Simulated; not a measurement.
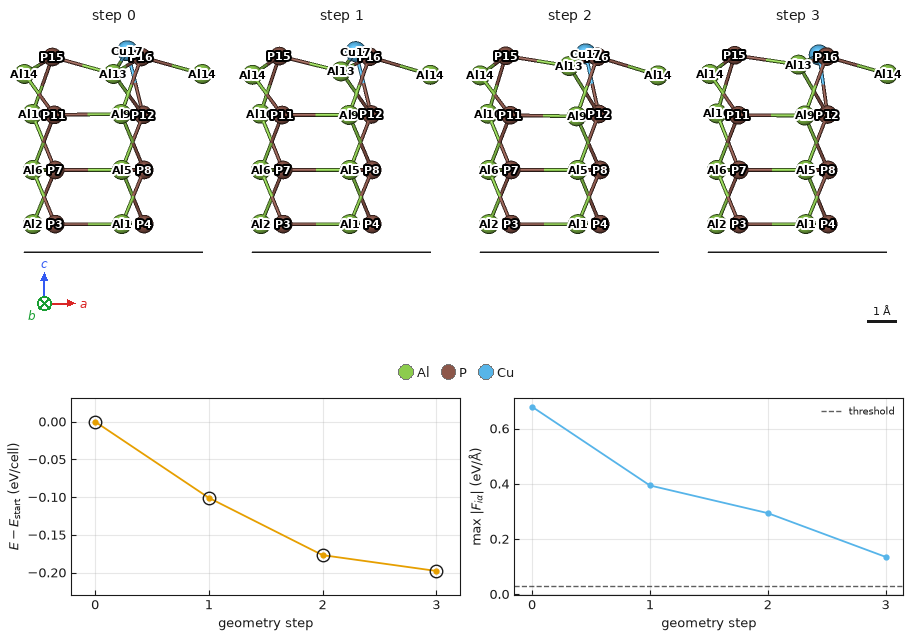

Frames of a constrained relaxation of a slab of composition Al$_{8}$CuP$_{8}$ (cut from the P6_3mc phase), marked on the history of the run. The picture is a ball-and-stick view of the cell of the calculation, outlined in the plane, without the vacuum (origin shifted), seen along the b axis.

Case: Cu put at a bridge Al-P site. The slab is the (1 1 0) face of AlP with Cu on it. 8 atoms are held fixed.

Computed with DFT PBE+D3(BJ), scalar-relativistic, plane waves, PAW. Settings: plane-wave cutoff 420 eV; k-point mesh 4 × 4 × 1; occupations gaussian; smearing width 0.05 eV; collinear spin; dipole correction; atoms relaxed in a fixed cell; force threshold 0.03 eV/Å; at most 70 steps.

### What happens along the run?

The run was cut off at its time limit before it had confirmed the relaxation, so the last structure need not be the relaxed one. Al13 moves most: 0.36 Å at 21° to the normal (+c side). By element the largest moves are Al 0.36 Å, Cu 0.33 Å, P 0.08 Å. The lattice vectors keep their values. Near-neighbour distances that change, for instance: P16–Cu17 2.403 → 2.246 Å, P12–Cu17 2.497 → 2.359 Å, P12–Al13 2.329 → 2.439 Å, Al9–Cu17 2.645 → 2.567 Å. Among the angles between lasting bonds that change: P15–Al13–Cu17 84.3° → 96.9°, P12–Cu17–P16 101.8° → 112.3°, Al13–Cu17–P16 155.8° → 165.4°. The energy falls by 0.198 eV per cell of the calculation in 3 geometry steps. The largest force component goes from 0.68 to 0.14 eV/Å. The program noted that the starting moments weren't kept. Cost: 18 min on 2 threads of Intel(R) Xeon(R) Processor @ 2.70GHz, on a shared host, peak memory 1.9 GiB. From step 0 to 1: Al13 moves most (0.09 Å), energy −0.101 eV per cell of the calculation. From step 1 to 2: Al13 moves most (0.19 Å), energy −76.0 meV per cell of the calculation. From step 2 to 3: Cu17 moves most (0.20 Å), energy −21.0 meV per cell of the calculation.

```json
{"step": "0", "E − E(0), meV/atom": "0.00", "largest force component, eV/Å": "0.6790"}
{"step": "1", "E − E(0), meV/atom": "-5.94", "largest force component, eV/Å": "0.3938"}
{"step": "2", "E − E(0), meV/atom": "-10.40", "largest force component, eV/Å": "0.2936"}
{"step": "3", "E − E(0), meV/atom": "-11.64", "largest force component, eV/Å": "0.1351"}
```

Limits of the set-up: the periodic images lie only 6.3 Å apart, so the values are limited by the cell's size.
